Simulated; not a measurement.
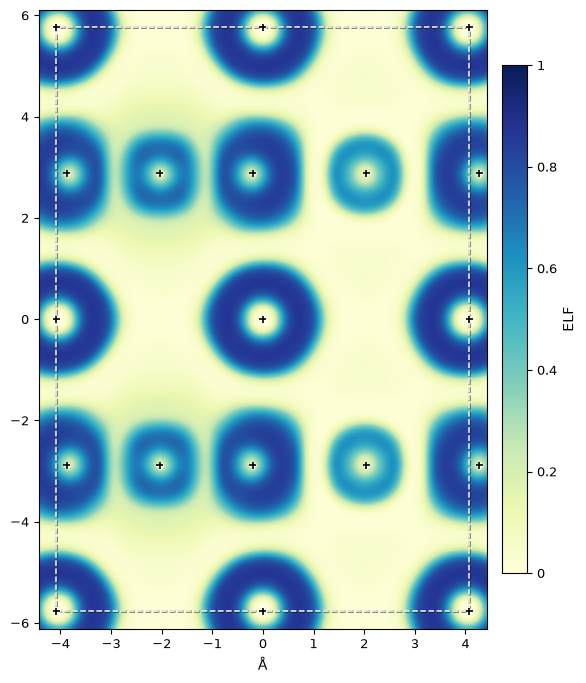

The ELF on a plane through atoms (crosses mark nuclei in the plane).

These are results of DFT, PAW plane waves, PBE, not measurements.

Candidates:
A. NaSr2OsO6, a = 8.15 Å, b = 8.15 Å, c = 8.15 Å, α = 90.00°, β = 90.00°, γ = 90.00°. Space group Fm-3m; built by placing these elements on a known structure type; not relaxed (largest force 1.9 eV/Å); computed pressure about 6 GPa in this cell; computed without spin polarisation.
B. PdPtF6, a = 5.10 Å, b = 5.10 Å, c = 14.50 Å, α = 90.00°, β = 90.00°, γ = 120.00°. Space group R-3; not relaxed (largest force 0.6 eV/Å); computed pressure about 3 GPa in this cell.
C. SiMo3, a = 6.91 Å, b = 4.88 Å, c = 6.91 Å, α = 90.00°, β = 90.00°, γ = 90.00°. Space group Pm-3n; computed pressure about 3 GPa in this cell; computed without spin polarisation.

Which candidate gave the map?

Answer. Candidate A: NaSr2OsO6 on the (011) plane of the conventional cell, which holds Sr, O, Na and Os. Os–O (1.84 Å): the ELF peaks at about 0.80 in the valence shell of O, 0.6 Å from its nucleus, and drops to about 0.25 between the two atoms (no shared electron pair shows on this line). Na–O (2.24 Å): the ELF peaks at about 0.85 in the valence shell of O, 0.6 Å from its nucleus, and is about 0.10 at the midpoint: no localised pair shows between them.

Timing: 3 timed runs behind this (inputs of 8 to 16 atoms) took 76 s to 2.9 min of wall time each, on one thread (processor not recorded). The program was a development build.
